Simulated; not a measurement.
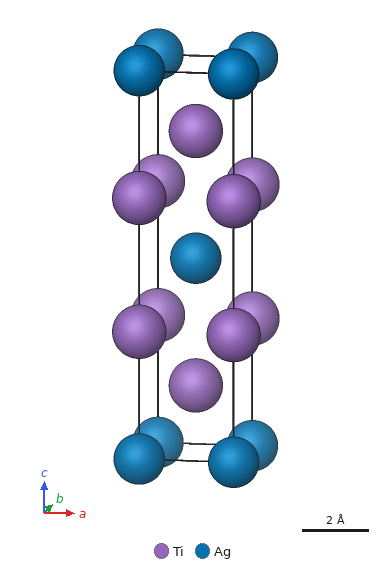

The figure gives a spheres-only picture of the atoms, viewed slightly off an axis. Atoms at the boundary of the conventional unit cell (the box) are drawn once for each face, edge or corner they touch.

> Which compound is drawn?

Ti2Ag. The cell holds 4 Ti, 2 Ag, counting shared atoms by their share.

> What lattice type does the structure have?

Body-centred tetragonal.

> Give the space group.

I4/mmm (No. 139), with Ti on 4e and Ag on 2a.

Starting structure: a structure listed in the Materials Project. What is shown is the relaxed result from the program, DFT PBE, scalar-relativistic, plane waves, PAW.

Cost: the PBE cell relaxation behind this (3 atoms in its input) took 8 min (wall time) on one thread of Arm Neoverse V2, with a peak memory of 1.1 GiB. The host was shared, and the program was a development build.
